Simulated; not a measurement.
Run report: TiGa15O24, geometry relaxation (part 2 of 4)

The same run, continued: TiGa15O24 (defect cell, 40 atoms in the cell); DFT PBE, scalar-relativistic, plane waves, PAW, spin-polarised; cutoff 420 eV, 2×2×2 k-mesh, Gaussian smearing of 0.02 eV, collinear spins. The structure derives from a Materials Project entry. It belongs to a series of runs on one base structure; here: Ti_Ga, charge +0, atoms relaxed at the host's cell.

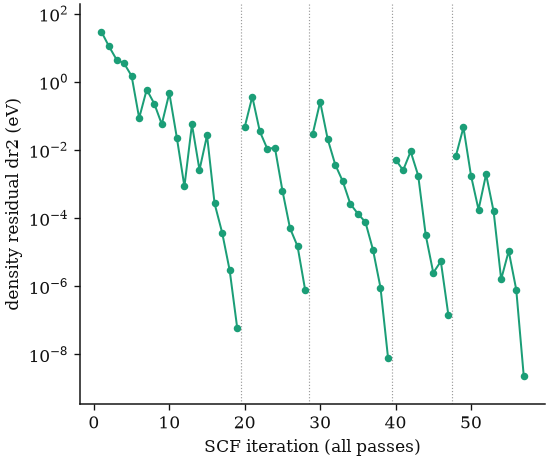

Fig. 1: Convergence of the self-consistent field: density residual dr2 against the SCF iteration. The dotted lines part the SCF passes of the relaxation: geometry steps, rejected trials and re-solves on a re-selected basis. The 5 passes take 8 to 19 iterations each, 57 in all.

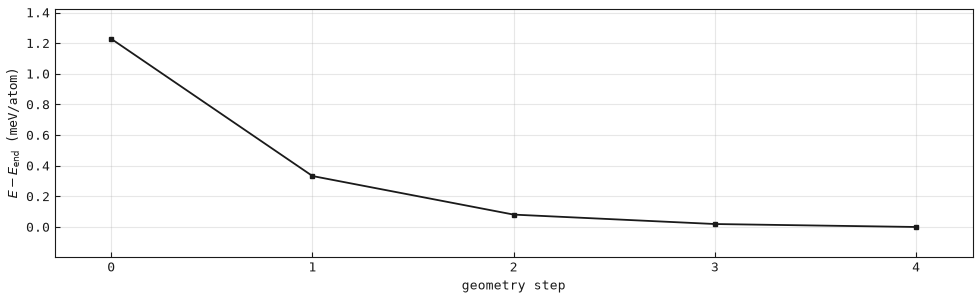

Fig. 2: Progress of the relaxation, step by step (the first geometry is step 0 here and step 1 in the log).

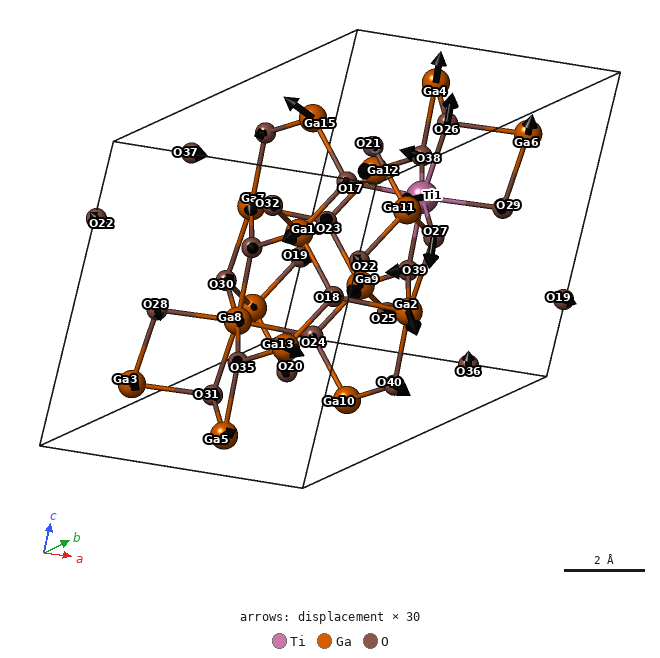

Fig. 3: The starting structure with the displacements as black arrows, magnified 30 times (ball-and-stick view of the cell of the calculation, seen at an oblique angle). Over 4 geometry steps the energy falls by 1.2 meV per atom. The largest force component goes from 0.42 to 0.013 eV/Å. The largest moves, 0.031 Å, are those of Ti1 and Ga15. Largest moves by element: Ga 0.031 Å, Ti 0.030 Å, O 0.028 Å. The lattice vectors keep their values. Among the contacts that change: Ti1–O26 2.108 → 2.146 Å, Ga2–O39 1.967 → 1.991 Å, Ga6–O29 2.108 → 2.131 Å, Ga4–O25 2.108 → 2.084 Å. (Atoms are counted from 1 in the order of the input.)

```
SCF converged after 10 iterations
Magnetization: 0.5320 μB (175.7660 up, 175.2340 down)
Absolute magnetization: 0.7424 μB (∫|ρ↑−ρ↓|, with the PAW one-centre terms)
Spin contamination: 0.0822 ħ² per cell (⟨S²⟩ above its minimum at these occupations)
Per-site moments (μB) at R_I (Å): [(0.41131412590043065, 0.806832219956349), (0.003821323284779127, 0.8093138893155369), (-0.0003252059899406522, 0.8101797331537312), (0.004438552419851283, 0.8089378182166822), (-0.001064247663993054, 0.8096672195278958), (-0.001098315098976353, 0.808790579216454), (-0.0013214082269432754, 0.8094725863060342), (-0.0008592303615295741, 0.8107264874626984), (0.0007320979507185757, 0.7654838659136801), (-0.000729843380269116, 0.766057357882065), (-0.0007247057867617645, 0.7658375661275103), (0.0004471680887027818, 0.7656481279485429), (-0.0002551110343942386, 0.7659027661176139), (-0.00040327407997947477, 0.7662502675591101), (-0.0006932977005417965, 0.7655731679646381), (-0.0005243843436828317, 0.7635172079765339), (-0.008867910607690259, 0.7760382711315278), (0.0005395238804285547, 0.7666176624069247), (-0.000856256464137896, 0.7659027661176139), (0.0003165747795641154, 0.767277123221916), (-0.0007099297359175819, 0.7680550539991938), (-0.0010698042646828144, 0.7656481279485429), (-0.000729003674148602, 0.76741433892336), (-0.0008912861016446547, 0.7654838659136801), (-0.00019158860443938832, 0.7775910009603191), (-0.0030299329638224597, 0.7816674997538946), (-0.002712991984076435, 0.7815625153855729), (-0.000431112572819025, 0.7778646657528858), (-0.006122956039632558, 0.7845134133542583), (-0.0001046090851891511, 0.7816702704604904), (-0.00091178903116834, 0.777115931822696), (0.0004513836592146247, 0.7767506985760184), (-0.0016895330752371483, 0.7655731679646381), (-0.0013098894489339751, 0.7635172079765339), (-0.00050297597460275, 0.7665722766875726), (-0.0008202135975269155, 0.7662502675591101), (-0.0003394580757801072, 0.7658375661275103), (-0.007825270342500527, 0.7717143791952717), (-0.0071073758173140055, 0.77155338120589), (0.0002905383309964792, 0.766057357882065)]
Free energy (F): -72879.378590 eV
Harris-Foulkes:  -72879.378590 eV  (|F-HF|=3.35e-10)
Internal energy: -72879.375998 eV  (E = F + TS)
E sigma→0 (E₀):  -72879.377294 eV
Entropy (-TS):   -0.002591 eV (-0.065 meV/atom)
Fermi energy:    10.732774 eV
--- Per-component energies (eV) ---
  E_band       = -720.294092
  E_kinetic    = 6217.590594
  E_local      = -36139.478185  (includes V_loc(G=0)·N_el)
  E_nonlocal   = 7649.993014
  E_hartree    = 16099.718139
  E_xc         = -2876.541370
  E_vxc        = -3221.465471  (∫ρ·V_xc dr)
  E_paw        = -34811.099908  (= ΣΔE_a)
  E_vpaw       = -7426.429111  (= ΣTr[D̂ρ^β])
  E_aug_tail   = 0.057439  (compensation charges beyond the density's cutoff)
  E_ewald      = -29019.615722
  E_smearing   = -0.002591  (= −TS)
  E_closure    = 0.000000  (closes the sum)
  Σ components = -72879.378590   (vs F -72879.378590, Δ=0.00e0)
--- Forces (eV/Å), atoms counted from 1 ---
  atom   1  Ti    -0.00129990    -0.00129240     0.01328974
  atom   2  Ga     0.00407649    -0.00861762    -0.00021807
  atom   3  Ga     0.00012936    -0.00052842     0.00967096
  atom   4  Ga     0.00653959     0.00931894    -0.00317175
  atom   5  Ga    -0.00637637     0.00779775    -0.00276667
  atom   6  Ga    -0.00511101    -0.00487621     0.00014894
  atom   7  Ga    -0.00534282     0.00399881     0.00141716
  atom   8  Ga    -0.00181414    -0.00548971    -0.00533861
  atom   9  Ga     0.00321552    -0.00121960    -0.00558296
  atom  10  Ga    -0.00152111     0.00295269    -0.00098262
  atom  11  Ga    -0.00438212    -0.00097484    -0.00121579
  atom  12  Ga     0.00263394    -0.00109929    -0.00554003
  atom  13  Ga     0.00442958     0.00031507    -0.00223173
  atom  14  Ga    -0.00284014    -0.00146239    -0.00015082
  atom  15  Ga    -0.00163103    -0.00952941     0.00248784
  atom  16  Ga    -0.00523769     0.01082033    -0.00087762
  atom  17  O      0.00675264    -0.00518326    -0.00170107
  atom  18  O     -0.00760180    -0.00014376     0.00298477
  atom  19  O     -0.00353950    -0.00172755    -0.00395750
  atom  20  O     -0.00633417     0.00721182     0.00219764
  atom  21  O      0.00660813    -0.00084441    -0.00326656
  atom  22  O     -0.00329412    -0.00119892     0.00058502
  atom  23  O     -0.00081640     0.00143937    -0.00268385
  atom  24  O     -0.00391759     0.00055746    -0.00009434
  atom  25  O      0.00208065    -0.00921369     0.00320272
  atom  26  O      0.00552743    -0.01149019    -0.00828398
  atom  27  O      0.00721964     0.01160209    -0.00862960
  atom  28  O      0.00039081     0.01016513     0.00099148
  atom  29  O     -0.01000998     0.00026924    -0.00502939
  atom  30  O      0.00493651    -0.00051497    -0.00276787
  atom  31  O      0.00231547    -0.00167986    -0.00054287
  atom  32  O      0.00391566     0.00036309    -0.00245409
  atom  33  O     -0.00094120     0.00206051     0.00385561
  atom  34  O      0.00373486    -0.00075755     0.00705064
  atom  35  O      0.00233647     0.00146021     0.00088948
  atom  36  O      0.00587529    -0.00222790     0.00488124
  atom  37  O     -0.00009052    -0.00571508     0.00034356
  atom  38  O      0.00031796    -0.01059126     0.00903404
  atom  39  O     -0.00022135     0.01148719     0.00714281
  atom  40  O     -0.00073450     0.00455328    -0.00267754
  max |Σ_I F_I| component: 2.15e-5 eV/Å
--- Band table (eV; the first three rows and the last of 8) ---
  k-point 0 ↑: bands = ["-48.1572", "-24.5478", "-24.4393", "-24.3560", "-10.7817", "-10.3046", "-10.1217", "-10.0991", "-10.0118", "-9.9531", "-9.8832", "-9.8791", "-9.8667", "-9.7198", "-9.6455", "-9.6376", "-9.5747", "-9.5272", "-9.5129", "-9.4407", "-9.4201", "-9.3695", "-9.3287", "-9.3050", "-9.2917", "-9.2543", "-9.2249", "-9.1842", "-5.2866", "-5.2656", "-5.2556", "-5.2383", "-5.2205", "-5.1954", "-5.1866", "-5.1826", "-5.1712", "-5.1675", "-5.1588", "-5.1488",
      "-5.1384", "-5.1266", "-5.1210", "-5.1158", "-5.1131", "-5.1052", "-5.0996", "-5.0945", "-5.0868", "-5.0781", "-5.0687", "-5.0599", "-5.0509", "-5.0466", "-5.0429", "-5.0375", "-5.0299", "-5.0224", "-5.0111", "-5.0069", "-4.9999", "-4.9938", "-4.9872", "-4.9742", "-4.9676", "-4.9646", "-4.9543", "-4.9406", "-4.9291", "-4.9234", "-4.9135", "-4.9028", "-4.8931", "-4.8827", "-4.8789", "-4.8683", "-4.8584", "-4.8536", "-4.8489", "-4.8465",
      "-4.8358", "-4.8313", "-4.8269", "-4.8245", "-4.8111", "-4.8058", "-4.7996", "-4.7909", "-4.7817", "-4.7642", "-4.7239", "-4.6846", "-4.6652", "-4.5894", "-4.4987", "-4.4710", "-4.3697", "-4.3381", "-4.2698", "-4.2264", "-4.1777", "-4.1516", "-4.1091", "0.8914", "1.1399", "1.3422", "1.5923", "1.6879", "1.8502", "1.8695", "2.1588", "2.3720", "2.4929", "2.6450", "2.7334", "2.7816", "2.9348", "3.0973", "3.2671", "3.5255",
      "3.6592", "3.7977", "3.8540", "3.9284", "4.0055", "4.0897", "4.1941", "4.2682", "4.3510", "4.4910", "4.5933", "4.6558", "4.7096", "4.8427", "4.8802", "4.9603", "5.0267", "5.0664", "5.2246", "5.2406", "5.3145", "5.3880", "5.4915", "5.5395", "5.5843", "5.7257", "5.7743", "5.8582", "5.9064", "6.0152", "6.0683", "6.1304", "6.2082", "6.2846", "6.3174", "6.3981", "6.5206", "6.5301", "6.5989", "6.6506",
      "6.7069", "6.7347", "6.8168", "6.8410", "6.8979", "6.9920", "7.0073", "7.0339", "7.0828", "7.1026", "7.1717", "7.3456", "7.4931", "7.5698", "7.6028", "10.6458", "10.8082", "11.1946", "11.3083", "12.7577", "12.9371", "13.2167", "13.3862", "13.4902", "13.6043", "13.7739", "13.8948", "14.0264", "14.1248", "14.2635", "14.4019", "14.4780", "14.6977", "14.7875", "15.2016", "15.5965", "15.6446", "15.6947", "16.0226", "16.1439",
      "16.3043", "16.4273", "16.5727", "16.7537", "16.9474", "17.0097", "17.2593", "17.6446", "17.6736", "17.7990", "18.0047", "18.1805", "18.3763", "18.4416", "18.6127", "18.7765", "18.9158"]
  k-point 1 ↑: bands = ["-48.1572", "-24.5478", "-24.4393", "-24.3560", "-10.6948", "-10.4784", "-10.1945", "-10.1094", "-10.0140", "-9.8763", "-9.8533", "-9.7920", "-9.7818", "-9.7481", "-9.7020", "-9.5991", "-9.5660", "-9.5365", "-9.4928", "-9.4603", "-9.4133", "-9.3931", "-9.3355", "-9.3094", "-9.2960", "-9.2646", "-9.2318", "-9.1936", "-5.2914", "-5.2728", "-5.2523", "-5.2253", "-5.2124", "-5.1998", "-5.1900", "-5.1837", "-5.1727", "-5.1652", "-5.1608", "-5.1448",
      "-5.1384", "-5.1307", "-5.1281", "-5.1170", "-5.1103", "-5.1081", "-5.1006", "-5.0926", "-5.0865", "-5.0812", "-5.0697", "-5.0582", "-5.0539", "-5.0468", "-5.0404", "-5.0374", "-5.0321", "-5.0213", "-5.0157", "-5.0042", "-4.9946", "-4.9919", "-4.9835", "-4.9783", "-4.9714", "-4.9616", "-4.9542", "-4.9463", "-4.9288", "-4.9195", "-4.9068", "-4.9038", "-4.8948", "-4.8875", "-4.8812", "-4.8670", "-4.8606", "-4.8544", "-4.8486", "-4.8477",
      "-4.8390", "-4.8351", "-4.8298", "-4.8221", "-4.8096", "-4.8049", "-4.7979", "-4.7865", "-4.7594", "-4.7531", "-4.7119", "-4.6861", "-4.6193", "-4.5582", "-4.5381", "-4.4869", "-4.4082", "-4.3493", "-4.2936", "-4.2583", "-4.1660", "-4.1345", "-4.1059", "1.0947", "1.3422", "1.4529", "1.5571", "1.6847", "1.7064", "1.8069", "1.9304", "2.0584", "2.2183", "2.6271", "2.8101", "2.8949", "3.0265", "3.2961", "3.4688", "3.6476",
      "3.7063", "3.7606", "3.8617", "3.9322", "4.0035", "4.0491", "4.1387", "4.2654", "4.3229", "4.4058", "4.4686", "4.5348", "4.6797", "4.8005", "4.8461", "4.9805", "5.0236", "5.0823", "5.2303", "5.3050", "5.3396", "5.5757", "5.5962", "5.6191", "5.6835", "5.7014", "5.7843", "5.8143", "5.9192", "5.9901", "6.0756", "6.1344", "6.1706", "6.2583", "6.3148", "6.3875", "6.4649", "6.5334", "6.6171", "6.6975",
      "6.7133", "6.7610", "6.7781", "6.8212", "6.8613", "6.9217", "6.9685", "7.0557", "7.1365", "7.1756", "7.2414", "7.3144", "7.3668", "7.4745", "7.5717", "10.7422", "11.1040", "11.2410", "11.4101", "12.2688", "12.6276", "13.0966", "13.3582", "13.4628", "13.5315", "13.8082", "13.8711", "14.0112", "14.1163", "14.3088", "14.4745", "14.6193", "14.7771", "14.9913", "15.1811", "15.2018", "15.8062", "16.0379", "16.1604", "16.2813",
      "16.4038", "16.4630", "16.6273", "16.7385", "17.0564", "17.2261", "17.3911", "17.5420", "17.5828", "17.7812", "17.8306", "18.2991", "18.3380", "18.4970", "18.5659", "18.6662", "18.7479"]
```

Timing: the PBE relaxation behind this (40 atoms in its input) took 3.1 min (wall time) on 8 threads of Arm Neoverse V1, with a peak memory of 3.6 GiB. Command: `dft run input.yaml --threads 8 --pin off --max-ram 16384MiB --backend cpu --events-out ev --progress --plain --runs-dir out`. The machine was shared with other jobs. The program was a development build.
